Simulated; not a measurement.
System: Ir.

Input file:

```
crystal:
  lattice:
    - [2.75137789, 0.0, 0.0]
    - [-1.37568895, 2.38276315, 0.0]
    - [0.0, 0.0, 4.46229]
  atoms:
    - { symbol: Ir, position: [0.66935147, 0.3368738, 0.74829509] }
    - { symbol: Ir, position: [0.33064853, 0.6631262, 0.25170491] }
hamiltonian:
  xc: pbe
  pseudopotentials: { kind: paw }
  dispersion: d3bj
kpoints:
  mp_grid: { grid: [11, 11, 6] }
scf:
  occupations: { method: fermi_dirac, width: 0.05 }
output:
  forces: true
  stress: true
  eigenvalues: true
  write_density: true
  write_potential: true
  elf: true
  volumetric_format: npy
relax:
  f_tol: 0.01
  max_steps: 40
  cell: { stress_tol: 0.05 }
```

Command:

```sh
dft run input.yaml --threads 2 --pin off --max-ram 5632MiB --backend cpu --events-out ev --progress --plain --runs-dir out
```

Below, planes, directions and counts refer to the conventional cell (a = 2.73 Å, b = 2.73 Å, c = 4.42 Å, α = 90.00°, β = 90.00°, γ = 120.00°).

The fields are those of the relaxed geometry.

Space group P6₃/mmc (the run itself found P-1); a cell that goes back to a database of computed crystals (as listed there, or changed since), not necessarily the ambient phase.

Theory: Kohn-Sham DFT of a periodic cell, PBE with D3(BJ), built-in PAW.

> Predict the valence pseudo-density and electron localisation function between the atoms.

Ir–Ir (2.73 Å): the density is about 0.44 e/Å³ at the midpoint; the ELF is about 0.35 at the midpoint (no localised pair shows between them).

> Does the calculation make it a metal, or give it a gap?

It is gapless in this calculation (a metal or semimetal).

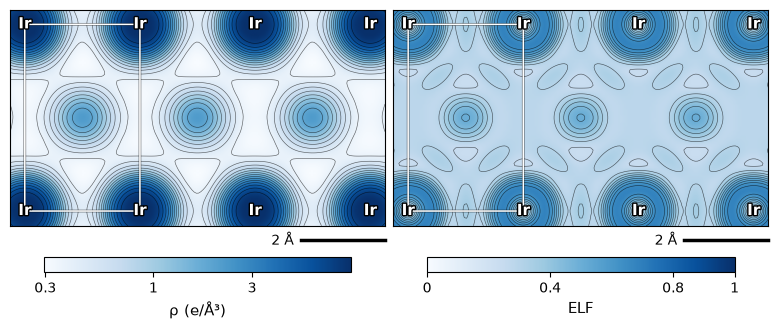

Computed valence pseudo-density and electron localisation function on the (100) plane of the conventional cell, in this order. Atoms just off the plane (Ir, 0.8 Å away) can leave unmarked features too.

The density is the valence pseudo-density of a PAW calculation; it isn't the true density close to the nuclei.

Timing: the PBE+D3(BJ) cell relaxation behind this (2 atoms in its input) took 35 s of wall time on 2 threads of Intel Xeon at 2.7 GHz, with a peak memory of 0.51 GiB. The host was shared with other jobs. The program was a development build.
